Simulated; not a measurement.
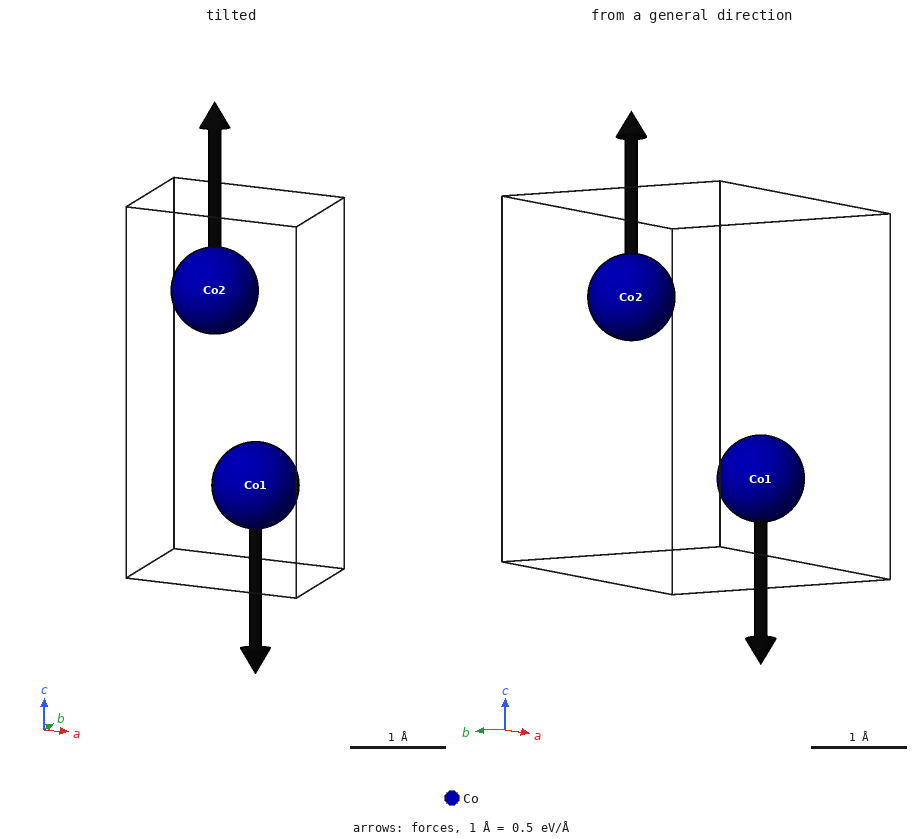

The crystal in a spheres-only representation, seen slightly off an axis and from a general direction. The lines enclose the simulation cell; boundary atoms appear with their images. The arrows are the computed forces on the atoms.

System: Co. Theory: DFT PBEsol, scalar-relativistic, plane waves, PAW. Numerical settings: a basis cut at 420 eV, a 24×24×12 k-point grid, Gaussian smearing of 0.15 eV, collinear spins.

**Are the atoms in equilibrium?**

No. The atoms still feel forces of up to about 0.79 eV/Å, far above a usual threshold of 0.01 to 0.03 eV/Å.

**Which atom is pushed hardest?**

Co1 and Co2, about 0.79 eV/Å.

The structure comes from a structure listed in the Materials Project. The cell was then strained or its atoms displaced on purpose. A calculation with the program used it as input.

The PBEsol single point behind this (2 atoms in its input) took 27 s (wall time) on one thread of Intel Xeon 6975P-C (Granite Rapids), with a peak memory of 0.76 GiB. The host was shared, so the time is rough. The program was a development build.
